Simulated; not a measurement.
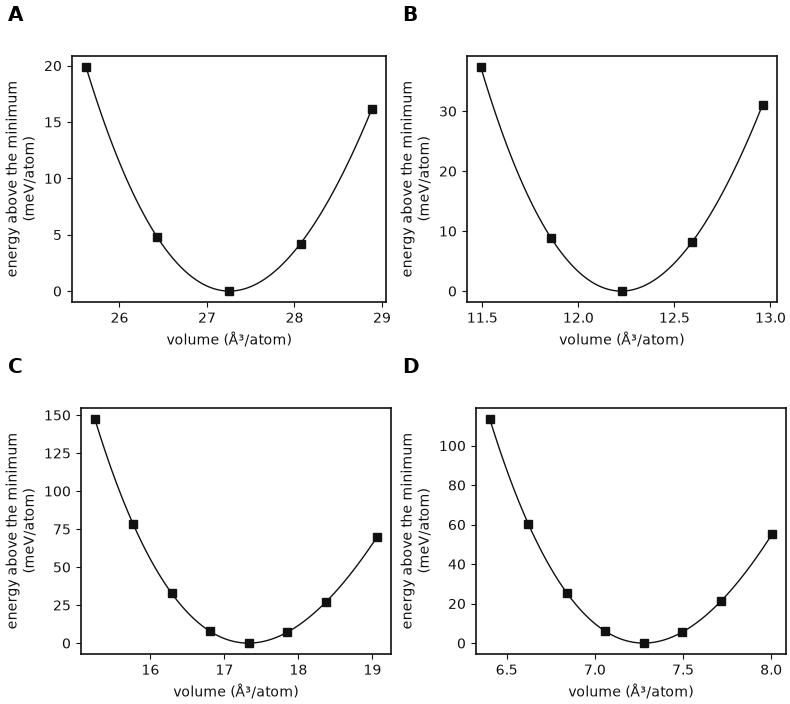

Each panel shows the energy above the minimum against volume for one of these solids: CrB₄, Immm (No. 71); HfC, Fm-3m (No. 225); ScPt, Pm-3m (No. 221); Y₂In, P6_3/mmc (No. 194).

Calculation: third-order Birch-Murnaghan fit to density functional energies at scaled volumes of the given relaxed cell, shape and atoms relaxed at each volume (as far as symmetry leaves them free); energies count from the fitted minimum; plane waves with PAW datasets, Γ-centred k mesh. Level: PBEsol, no spin polarisation.

Which panel belongs to which solid?

Answer. A is Y₂In (energy above the minimum from 0.0 meV/atom to 19.9 meV/atom, V0 27.26 Å³/atom, B0 58.5 GPa); B is HfC (energy above the minimum from 0.0 meV/atom to 37.4 meV/atom, V0 12.22 Å³/atom, B0 247 GPa); C is ScPt (energy above the minimum from 0.0 meV/atom to 147.5 meV/atom, V0 17.32 Å³/atom, B0 152 GPa); D is CrB₄ (energy above the minimum from 0.0 meV/atom to 113.6 meV/atom, V0 7.276 Å³/atom, B0 283 GPa).

For CrB₄, limits of the calculation: no spin polarisation, a magnetic state may lie lower.

Time and hardware: 26 of the runs behind this (inputs of 2 to 6 atoms) took 3.5 s to 3 min of wall time each (median 38 s), on 1 to 4 threads of various AMD EPYC, Arm Neoverse and Intel Xeon processors. The hosts were shared with other jobs. The program was a development build.
